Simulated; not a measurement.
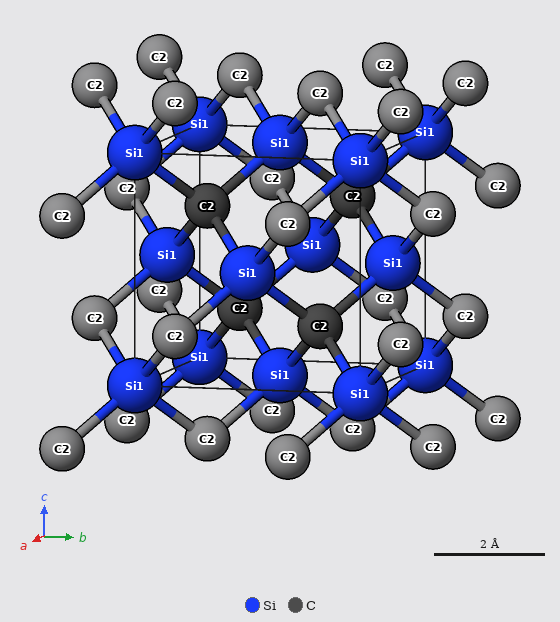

Fig. 1: The structure as given in the input (ball-and-stick view of the cell 4 times as large as that of the calculation, set on its symmetry axes, seen slightly off an axis; neighbours outside the cell are drawn fainter; atoms are numbered from 1 in the order of the input).

**SiC: a changed input and its effect**

System: SiC (2 atoms in the cell).
Method of run 1: Kohn-Sham DFT of a periodic cell, PBE with D3(BJ), built-in PAW, no spin polarisation.

The structure derives from an entry of the Crystallography Open Database. Text and figures count atoms from 1; the logs count them from 0 in places.

## The input, run 1
```yaml
crystal:
  lattice:
    - [0.0, 2.1345181309, 2.1345181309]
    - [2.1345181309, 0.0, 2.1345181309]
    - [2.1345181309, 2.1345181309, 0.0]
  atoms:
    - { symbol: Si, position: [0.0, 0.0, 0.0] }
    - { symbol: C, position: [0.75, 0.75, 0.75] }
hamiltonian:
  xc: pbe
  pseudopotentials: { kind: paw }
  dispersion: d3bj
kpoints:
  mp_grid: { grid: [10, 10, 10] }
scf:
  occupations: { method: fermi_dirac, width: 0.05 }
output:
  forces: true
  stress: true
  eigenvalues: true
```

Launched with:
```bash
dft run input.yaml --threads 2 --pin off --max-ram 5120MiB --backend cpu --events-out ev --progress --plain --runs-dir out
```

Hardware: 2 threads of Intel Xeon @ 2.60GHz (Ice Lake), 24 GiB of memory available, shared host.

## Output, shortened to warnings, some set-up lines, iterations and results (run 1)
```
Basis set: ecut = 420 eV, 339 PW (Γ), exchange–correlation on 48×48×48 points (8 copies of the dense FFT grid, shifted against one another)
Symmetry: 24 space group operations
k-points: 47 of 1000 (time reversal used)
Initial density: superposition of atomic densities (neutral atoms: chi_scale 0, normalization atom), corrected by the library's trained network
[...]
SCF iter   1: F=—  HF=-887.714450 eV  |F-HF|=—  |Δ(HF+E_count)|=         —  Δρ=1.78e-3  dr2=4.86e-4  ethr=1.77e-3  ⟨swp⟩=5.9  Hψ=3099  notcnv=0
SCF iter   2: F=—  HF=-887.714535 eV  |F-HF|=—  |Δ(HF+E_count)|=   8.52e-5  Δρ=7.11e-4  dr2=4.66e-5  ethr=6.08e-6  ⟨swp⟩=2.1  Hψ=875  notcnv=0
SCF iter   3: F=—  HF=-887.714568 eV  |F-HF|=—  |Δ(HF+E_count)|=   3.26e-5  Δρ=3.52e-4  dr2=6.02e-6  ethr=5.83e-7  ⟨swp⟩=2.7  Hψ=558  notcnv=0
SCF iter   4: F=—  HF=-887.714590 eV  |F-HF|=—  |Δ(HF+E_count)|=   2.21e-5  Δρ=4.57e-5  dr2=2.87e-7  ethr=7.52e-8  ⟨swp⟩=2.3  Hψ=547  notcnv=0
SCF iter   5: F=-887.714590 eV  HF=-887.714590 eV  |F-HF|=1.19e-9  |Δ(HF+E_count)|=   1.77e-7  Δρ=3.84e-6  dr2=1.72e-9  ethr=3.59e-9  ⟨swp⟩=2.4  Hψ=553  notcnv=0
SCF iter   6: F=-887.714590 eV  HF=-887.714590 eV  |F-HF|=7.73e-12  |Δ(HF+E_count)|=   1.37e-9  Δρ=4.33e-7  dr2=2.50e-11  ethr=2.15e-11  ⟨swp⟩=1.3  Hψ=1143  notcnv=0
SCF 1 converged in 6 iterations: F = -887.714590 eV  dr2 = 2.50e-11
SCF converged after 6 iterations
Free energy (F): -887.714590 eV
Harris-Foulkes:  -887.714590 eV  (|F-HF|=7.73e-12)
Internal energy: -887.714590 eV  (E = F + TS)
E sigma→0 (E₀):  -887.714590 eV
Entropy (-TS):   -0.000000 eV (-0.000 meV/atom)
Fermi energy:    10.947875 eV
--- Per-component energies (eV) ---
  E_band       = 33.766484
  E_kinetic    = 139.180652
  E_local      = -100.661365  (includes V_loc(G=0)·N_el)
  E_nonlocal   = 52.693956
  E_hartree    = 31.460763
  E_xc         = -106.636333
  E_vxc        = -110.841419  (∫ρ·V_xc dr)
  E_paw        = -612.392945  (= ΣΔE_a)
  E_vpaw       = -9.526918  (= ΣTr[D̂ρ^β])
  E_aug_tail   = 0.000015  (compensation charges beyond the density's cutoff)
  E_ewald      = -290.718475
  E_disp       = -0.640858  (pairwise vdW)
  E_smearing   = -0.000000  (= −TS)
  E_closure    = 0.000000  (closes the sum)
  Σ components = -887.714590   (vs F -887.714590, Δ=0.00e0)
--- Forces (eV/Å), atoms counted from 1 ---
  atom   1  Si    -0.00000000     0.00000000     0.00000000
  atom   2  C      0.00000000    -0.00000000     0.00000000
  max |Σ_I F_I| component: 2.22e-16 eV/Å
--- Stress (GPa, compression-positive) ---
       13.679918      -0.000000      -0.000000
        0.000000      13.679918       0.000000
       -0.000000       0.000000      13.679918
  P = ⅓ Tr σ = 13.6799 GPa (136.799 kbar)
```

For run 2 the input was changed thus:
```diff
-  xc: pbe
+  xc: rpbe
-  dispersion: d3bj
```

How does run 2 compare with run 1?

The total energies belong to different models, so their difference says nothing on which is more stable or more accurate. The pressure goes from 13.68 to 22.59 GPa. The functional changes from PBE to RPBE. The number of SCF iterations is the same.

## Output, shortened to warnings, some set-up lines, iterations and results (run 2)
```
Basis set: ecut = 420 eV, 339 PW (Γ), exchange–correlation on 48×48×48 points (8 copies of the dense FFT grid, shifted against one another)
Symmetry: 24 space group operations
k-points: 47 of 1000 (time reversal used)
Initial density: superposition of atomic densities (neutral atoms: chi_scale 0, normalization atom), corrected by the library's trained network
[...]
SCF iter   1: F=—  HF=-891.360230 eV  |F-HF|=—  |Δ(HF+E_count)|=         —  Δρ=2.98e-3  dr2=9.25e-4  ethr=1.77e-3  ⟨swp⟩=5.9  Hψ=3094  notcnv=0
SCF iter   2: F=—  HF=-891.360120 eV  |F-HF|=—  |Δ(HF+E_count)|=   1.10e-4  Δρ=1.15e-3  dr2=1.38e-4  ethr=1.16e-5  ⟨swp⟩=1.9  Hψ=873  notcnv=0
SCF iter   3: F=—  HF=-891.360121 eV  |F-HF|=—  |Δ(HF+E_count)|=   1.61e-6  Δρ=4.46e-4  dr2=2.11e-5  ethr=1.73e-6  ⟨swp⟩=2.6  Hψ=572  notcnv=0
SCF iter   4: F=—  HF=-891.360131 eV  |F-HF|=—  |Δ(HF+E_count)|=   9.54e-6  Δρ=7.70e-5  dr2=5.86e-7  ethr=2.64e-7  ⟨swp⟩=2.6  Hψ=565  notcnv=0
SCF iter   5: F=-891.360131 eV  HF=-891.360131 eV  |F-HF|=2.29e-8  |Δ(HF+E_count)|=   7.71e-7  Δρ=1.45e-5  dr2=4.63e-8  ethr=7.33e-9  ⟨swp⟩=2.0  Hψ=558  notcnv=0
SCF iter   6: F=-891.360131 eV  HF=-891.360131 eV  |F-HF|=1.08e-10  |Δ(HF+E_count)|=   3.49e-9  Δρ=1.51e-6  dr2=3.59e-10  ethr=5.78e-10  ⟨swp⟩=2.2  Hψ=1322  notcnv=0
SCF 1 converged in 6 iterations: F = -891.360131 eV  dr2 = 3.59e-10
SCF converged after 6 iterations
Free energy (F): -891.360131 eV
Harris-Foulkes:  -891.360131 eV  (|F-HF|=1.08e-10)
Internal energy: -891.360131 eV  (E = F + TS)
E sigma→0 (E₀):  -891.360131 eV
Entropy (-TS):   -0.000000 eV (-0.000 meV/atom)
Fermi energy:    11.053874 eV
--- Per-component energies (eV) ---
  E_band       = 34.494092
  E_kinetic    = 139.095012
  E_local      = -99.463961  (includes V_loc(G=0)·N_el)
  E_nonlocal   = 51.522832
  E_hartree    = 31.464371
  E_xc         = -106.801935
  E_vxc        = -110.800111  (∫ρ·V_xc dr)
  E_paw        = -616.419192  (= ΣΔE_a)
  E_vpaw       = -8.788279  (= ΣTr[D̂ρ^β])
  E_aug_tail   = 0.000015  (compensation charges beyond the density's cutoff)
  E_ewald      = -290.718475
  E_core_change = -0.038798  (= ΣΔE_core)
  E_smearing   = -0.000000  (= −TS)
  E_closure    = -0.000000  (closes the sum)
  Σ components = -891.360131   (vs F -891.360131, Δ=0.00e0)
--- Forces (eV/Å), atoms counted from 1 ---
  atom   1  Si    -0.00000000     0.00000000     0.00000000
  atom   2  C      0.00000000    -0.00000000     0.00000000
  max |Σ_I F_I| component: 2.59e-16 eV/Å
--- Stress (GPa, compression-positive) ---
       22.593188       0.000000       0.000000
        0.000000      22.593188       0.000000
        0.000000       0.000000      22.593188
  P = ⅓ Tr σ = 22.5932 GPa (225.932 kbar)
```

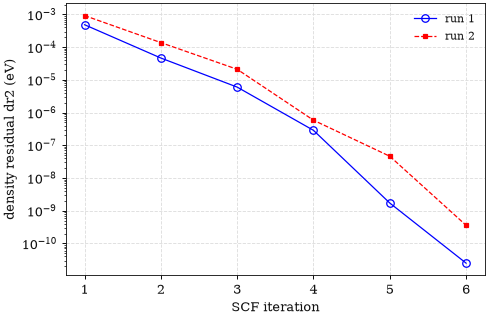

Fig. 2: Convergence of the two runs: density residual dr2 against the SCF iteration. Run 1 takes 6 iterations in all, and run 2 takes 6.

## The two runs side by side

| quantity | run 1 | run 2 |
| --- | --- | --- |
| outcome | converged | converged |
| free energy per atom (eV) | −443.8573 | −445.6801 |
| gap on the mesh (eV) | 1.30 | 1.31 |
| pressure (GPa) | 13.68 | 22.59 |
| largest force (eV/Å) | 0.000 | 0.000 |
| SCF iterations | 6 | 6 |
| irreducible k-points | 47 | 47 |
| plane waves at Γ | 339 | 339 |

For run 1: The cell is under a pressure of 13.7 GPa at this level, so it is not at its volume of zero pressure. For run 2: Points of doubt noted for this run: forces on files of another functional. The cell is under a pressure of 23 GPa at this level, so it is not at its volume of zero pressure.

Wall time of the runs with 2 atoms in the input: PBE+D3(BJ) single point, 0.49 s; RPBE single point, 0.53 s. They ran on 2 threads of Intel Xeon at 2.6 GHz (Ice Lake). Each time covers all that its run computed. The machines were shared, and the program was a development build.
